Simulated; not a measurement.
System: MgS, space group F-43m (No. 216).

Input of the run:
```
crystal:
  lattice:
    - [0.0, 2.8331200468, 2.8331200468]
    - [2.8331200468, 0.0, 2.8331200468]
    - [2.8331200468, 2.8331200468, 0.0]
  atoms:
    - { symbol: S, position: [0.25, 0.25, 0.25] }
    - { symbol: Mg, position: [0.0, 0.0, 0.0] }
hamiltonian:
  xc: pbesol
  pseudopotentials: { kind: paw }
kpoints:
  mp_grid: { grid: [6, 6, 6] }
scf:
  occupations: { method: fixed }
output:
  forces: true
  stress: true
elastic:
  mode: relaxed_ion
  stencil: two_point
```

Run as:
```bash
dft run input.yaml --threads 2 --pin off --max-ram 5632MiB --backend cpu --events-out ev --progress --plain --runs-dir out
```

Calculation: plane-wave DFT, no spin polarisation; elastic constants in Voigt order on the axes of the given cell. Level: PBEsol.

k mesh 6×6×6; occupations fixed; potentials built-in PAW; wave cutoff 420 eV; density cutoff 1680 eV; program settings xc grid level 2, xc grid task forces.

Describe the result: the sound velocities against the direction of travel in the xy and xz planes, from the elastic constants and the density.

Along x the longitudinal wave runs at 5.80 km/s and the transverse ones at 3.70 and 3.70 km/s, the same along y and z; along x + y they run at 6.52, 3.70 and 2.19 km/s (density 2.06 g/cm³). Over all directions E runs from 28 to 72 GPa, a ratio of 2.6, a strong anisotropy. E is 28 GPa along x, y and z alike, and 72 GPa along the body diagonal x + y + z. The Hill averages are K = 56 GPa and G = 18 GPa; K/G = 3.03.

Stiffness matrix C (GPa), Voigt order:
```tsv
	xx	yy	zz	yz	xz	xy
xx	69.2	49.4	49.4	0.0	0.0	0.0
yy	49.4	69.2	49.4	0.0	0.0	0.0
zz	49.4	49.4	69.2	0.0	0.0	0.0
yz	0.0	0.0	0.0	28.1	0.0	0.0
xz	0.0	0.0	0.0	0.0	28.1	0.0
xy	0.0	0.0	0.0	0.0	0.0	28.1
```

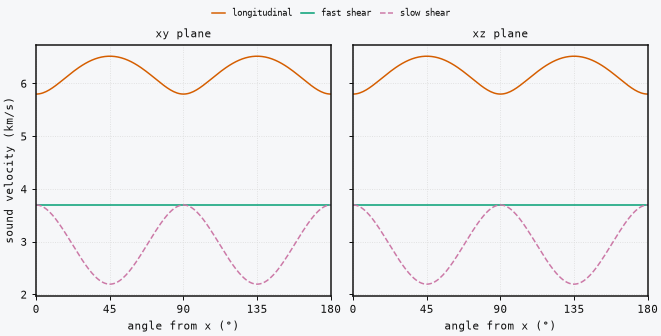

The PBEsol elastic-constant run behind this (2 atoms in its input) took 28 s on 2 threads of Intel Xeon at 2.5 GHz (Skylake/Cascade Lake), with a peak memory of 0.35 GiB. The host was shared with other jobs. The program was a development build.
